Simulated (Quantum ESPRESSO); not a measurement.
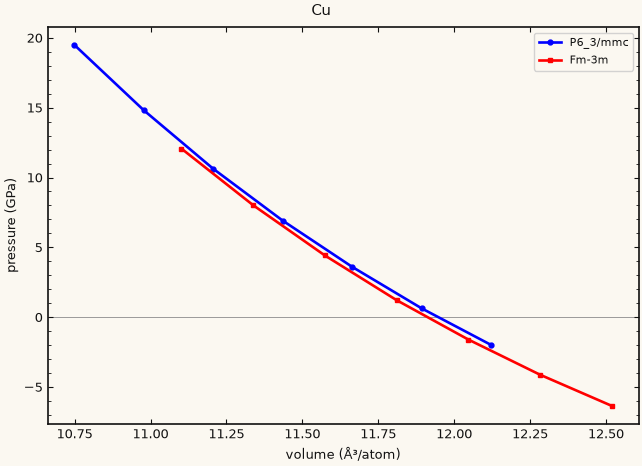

Figure. Pressure against volume, with one curve for each structure, for Cu.

Settings that differ: P6_3/mmc: k mesh 12×12×7; Fm-3m: k mesh 13×13×13.

The fitted equilibrium volumes, smallest first, are Fm-3m 11.953, P6_3/mmc 11.992 Å³/atom. The fitted bulk moduli, smallest first, are P6_3/mmc 139.9, Fm-3m 142.0 GPa. For P6_3/mmc, the pressure falls from 19.49 GPa at volume 10.75 Å³/atom to −1.99 GPa at 12.12 Å³/atom, and changes sign near 11.95 Å³/atom. For Fm-3m, the pressure falls from 12.07 GPa at volume 11.10 Å³/atom to −6.35 GPa at 12.52 Å³/atom, and changes sign near 11.91 Å³/atom.

How it was computed, with Quantum ESPRESSO 7.5: plane-wave DFT, no spin polarisation; energies at scaled volumes of the given cell, shape and fractions fixed, counted from the fit's minimum, third-order Birch-Murnaghan fit. Level: PBE.

```json
{"setting": "occupations", "value": "Fermi–Dirac"}
{"setting": "smearing width", "value": "0.05 eV"}
{"setting": "potentials", "value": "SSSP 1.3 efficiency PBE"}
{"setting": "wave cutoff", "value": "748.3 eV"}
{"setting": "density cutoff", "value": "5987 eV"}
```

Note: the atomic fractions, and in a volume scan the shape, are frozen while scaling, which makes layered, chain and framework solids too stiff.

Of two timed runs behind this (PBE equation of state), the shorter took 2 min of wall time and the longer 3.3 min, on one thread of Arm Neoverse N1 or Arm Neoverse V1. Launch command: `OMP_NUM_THREADS=1 pw.x -in pw.in > pw.out`. The hosts were shared, so the times are rough.
